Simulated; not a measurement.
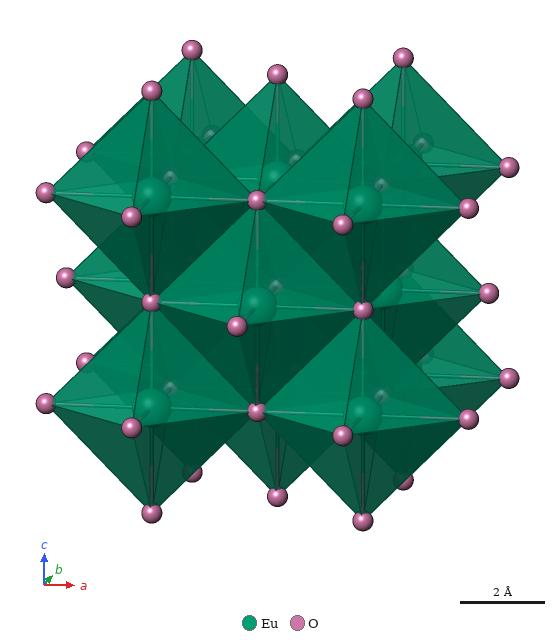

The starting point is a crystal of EuO (set up in Fm-3m). A polyhedral model of the conventional cell (4 times the calculation's cell), seen slightly off an axis. Lengths and directions refer to the drawn axes.

Theory: DFT, PBE, all-electron PAW with datasets made for the crystal, scalar-relativistic. (plane-wave cutoff 300 eV; k-point mesh 14 × 14 × 14; occupations fermi dirac; smearing width 0.03 eV; collinear spin)

Now this is done to it. All lengths are scaled by +2.0 % (volume +6.0 %), the atoms keeping their fractional coordinates. No relaxation follows.

Input file:
```yaml
crystal:
  lattice:
    - [0.0, 2.6223931986, 2.6223931986]
    - [2.6223931986, 0.0, 2.6223931986]
    - [2.6223931986, 2.6223931986, 0.0]
  atoms:
    - { symbol: Eu, position: [0.0, 0.0, 0.0], spin: 7.0 }
    - { symbol: O, position: [0.5, 0.5, 0.5] }
magnetization:
  spin_polarized: true
kpoints:
  mp_grid: { grid: [14, 14, 14] }
scf:
  occupations: { method: fermi_dirac, width: 0.03 }
hamiltonian:
  xc: pbe
  pseudopotentials: { kind: all_electron, datasets: crystal }
output:
  forces: true
  stress: true
  eigenvalues: true
  efg: { contact_densities: true }
```

Question: What does the calculation give for the changed structure?

Answer: Some distances before and after: Eu–O 2.572 → 2.622 Å. The space group stays Fm-3m (No. 225). The energy rises by 38.3 meV per atom. The pressure goes from −4.0 to −7.9 GPa. All forces vanish by symmetry. The absolute magnetisation per cell goes from 7.17 to 7.19 μB (net moment 6.98 and 7.00 μB).

The changed structure in the same view:

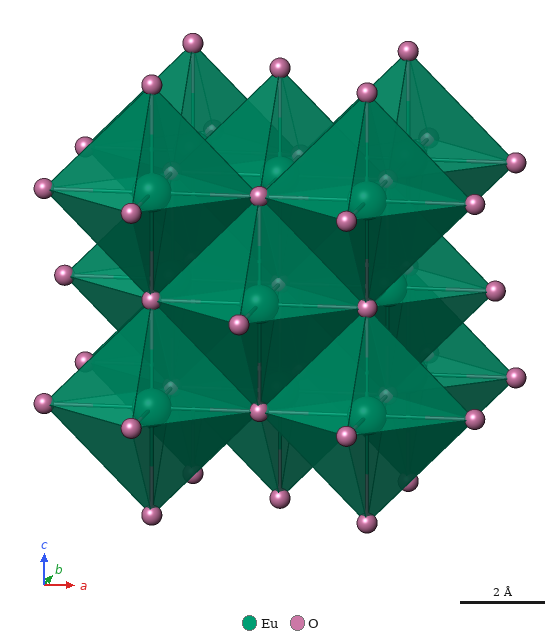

Limits of the set-up: 4f states are treated without a Hubbard U.

Cost: of two timed runs behind this (inputs of 2 atoms), the shorter needed 46 s of wall time and the longer 54 s, on one thread (processor not recorded). The program was a development build.
